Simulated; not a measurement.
```xyz
6
Lattice="3.6907 0.0000 -3.6907 -3.6907 3.6907 0.0000 5.2408 5.2408 5.2408" Properties=species:S:1:pos:R:3 pbc="T T T"
K     0.0000    0.0000    0.0000
K     2.9772    2.9771   -0.7136
K     2.2636    5.9543    2.2636
Br   -0.3568    3.3339   -0.3567
Br    2.6204    2.6204    2.6204
Br    5.5975    5.5975    1.9068
```

Space group R-3m.

Level of theory: DFT PBE, scalar-relativistic, plane waves, PAW.

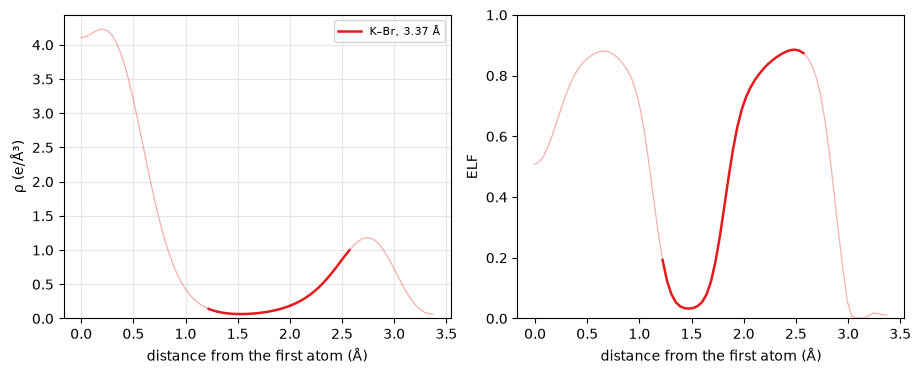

KBr. Valence charge density (pseudo) and ELF along straight lines between neighbouring atoms. Thin, pale parts lie inside the atomic spheres.

Core electrons are frozen (PAW), and the valence fields are smoothed inside the atomic spheres.

What can be read from the curves?

Answer. K–Br (3.37 Å): ρ at the midpoint is about 0.08 e/Å³, with its minimum of 0.07 e/Å³ about 1.5 Å from K; the ELF is about 0.10 at the midpoint (a largely ionic contact).

Run time: a run of the PBE single point behind this (2 atoms in its input) took 3.8 s (wall time) on one thread of Arm Neoverse V2, with a peak memory of 0.34 GiB. The host was shared, so the time is rough. The program was a development build.
